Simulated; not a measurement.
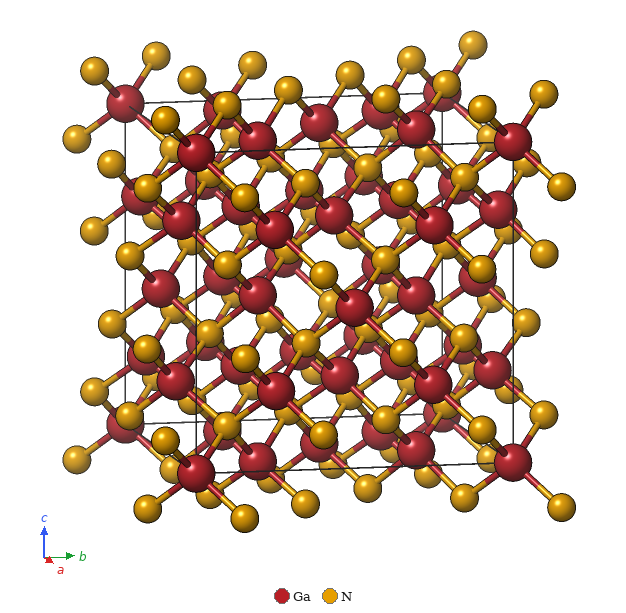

Crystal structure, ball-and-stick style, seen slightly off an axis. Thin lines show the conventional unit cell, with boundary atoms drawn in all their periodic places. Some neighbours outside the box are added.

Cell: a = 9.10 Å, b = 9.10 Å, c = 9.10 Å, α = 90.00°, β = 90.00°, γ = 90.00°.

The composition is Ga7N8.

> Which of the Bravais lattices applies?

Face-centred cubic.

> What lies around Ga?

Each Ga has four N in a tetrahedral arrangement at about 1.9 to 2.0 Å.

> How do the bonded atoms link up through the crystal?

The bonds build a three-dimensional framework.

The structure was taken from a structure listed in the Materials Project. Later steps of the study changed the cell or its atoms. It was set up as input for a calculation with the program.

Cost: the PBE path search behind this (15 atoms in its input) lasted 3.5 min of wall time on 4 threads of Arm Neoverse N1, with a peak memory of 1.2 GiB. The host was shared, so the time is rough. The program was a development build.
